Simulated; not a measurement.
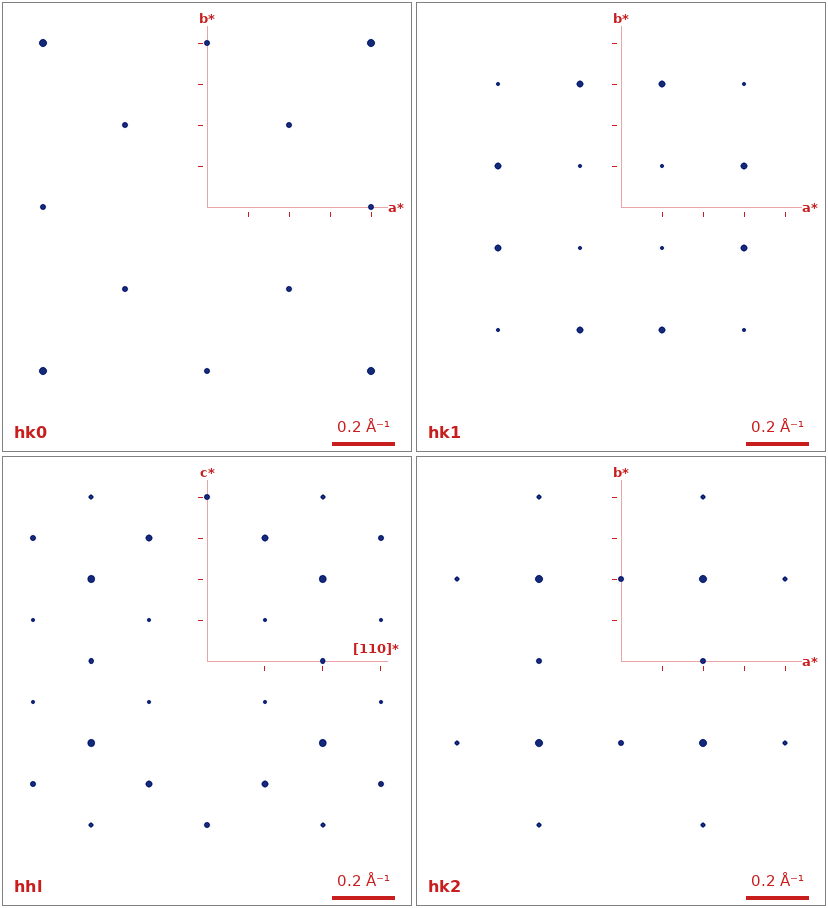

Four undistorted layers of reciprocal space, calculated for a single crystal (X-rays, kinematic |F|², B = 0.5 Å²). Tick marks count the reciprocal lattice steps of the conventional cell along each axis.

The compound is YbIr2. Structure: the input geometry of an electronic-structure calculation (not necessarily at equilibrium).

### What cell do the layers give?

a* = 0.134, b* = 0.134, c* = 0.134 Å⁻¹; the cell is cubic with a = 7.47 Å.

### Which reflection conditions do the layers show?

Reflections are present only under these conditions. hkl: h + k = 2n, h + l = 2n; hk0: h = 2n, h + k = 4n; hhl: h + l = 2n; h00: h = 4n. The lattice is face-centred (F). Further gaps, such as 4 4 2, come from atoms on special positions, not from the group's general conditions.

### Which space groups fit?

The intensities have Laue symmetry m-3m (the hk0 layer shows 4mm, hk1 shows 4mm). With these conditions only Fd-3m (No. 227) fits.

Run time: the run behind this (6 atoms in its input) took 9.9 s (wall time) on 2 threads of Intel Xeon Platinum 8488C (Sapphire Rapids), with a peak memory of 0.58 GiB. The host was shared with other jobs. The program was a development build.
